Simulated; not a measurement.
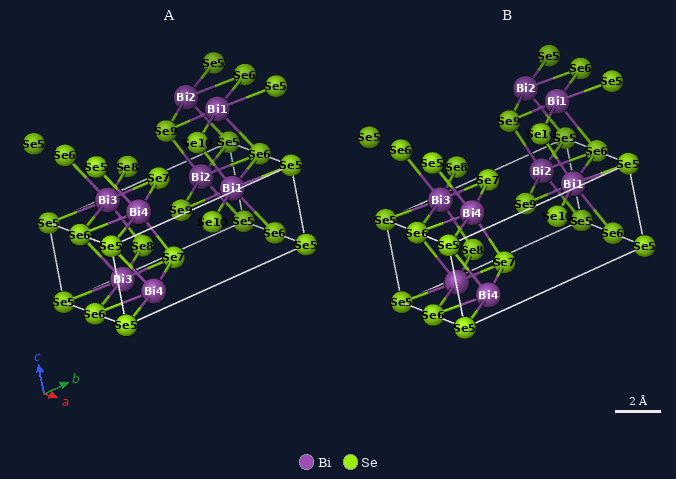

Two geometries of solid Bi2Se3 (set up in P-1), drawn at one scale. One is the start of a relaxation, the other its converged end. A ball-and-stick model of the cell of the calculation, repeated 1 × 1 × 2 with one cell outlined, seen slightly off an axis.

Level of theory: DFT LDA, scalar-relativistic, plane waves, PAW. (plane-wave cutoff 420 eV; k-point mesh 5 × 4 × 11; occupations gaussian; smearing width 0.1 eV; no spin polarisation; cell relaxed at fixed a, b, gamma; force threshold 0.01 eV/Å; at most 50 steps)

**Which geometry has the lower energy?**

Structure B is the relaxed one. Case: film's bulk on the substrate's plane, third vector and atoms relaxed. The largest moves relative to the cell, 0.47 Å, are those of Se7, Se8, Se9 and Se10. Se8 goes along [−3 −1 −3]. By element the largest moves are Se 0.47 Å, Bi 0.26 Å. Cell: a unchanged at 8.541 Å, b unchanged at 10.804 Å, c 3.946 → 4.092 Å (+3.7 %), α 67.1° → 67.6°, β 121.4° → 121.6°. Volume +3.8 %. Among the contacts that change: Bi1–Se5 3.314 → 3.056 Å, Bi1–Se9 3.083 → 2.867 Å, Bi1–Se6 2.923 → 3.042 Å, Bi1–Se10 2.709 → 2.819 Å. Among the angles between lasting bonds that change: Se6–Bi1–Se9 92.3° → 87.2°, Se6–Bi1–Se9 96.2° → 91.7°, Bi3–Se8–Bi4 92.0° → 96.5°. The space group stays P-1 (No. 2). After 5 accepted moves (6 points after the start) the energy has fallen by 97.3 meV per atom. The largest force component goes from 0.69 to 0.0041 eV/Å. Pressure: −0.82 GPa at the start and −1.42 GPa at the end. At 1 point the geometry stayed and the basis and grid were re-selected for the new cell (energy shift of 0.2 meV per atom at most each time).

Limits of the set-up: without a dispersion correction the spacing of layers or molecules that only dispersion holds together is unreliable.

Time and hardware: the LDA cell relaxation behind this (10 atoms in its input) took 3.9 min (wall time) on 8 threads of Intel Xeon Platinum 8259CL (Skylake/Cascade Lake), with a peak memory of 2.9 GiB. Command: `dft run input.yaml --threads 8 --pin off --max-ram 28672MiB --backend cpu --events-out ev --progress --plain --runs-dir out`. The host was shared with other jobs. The program was a development build.
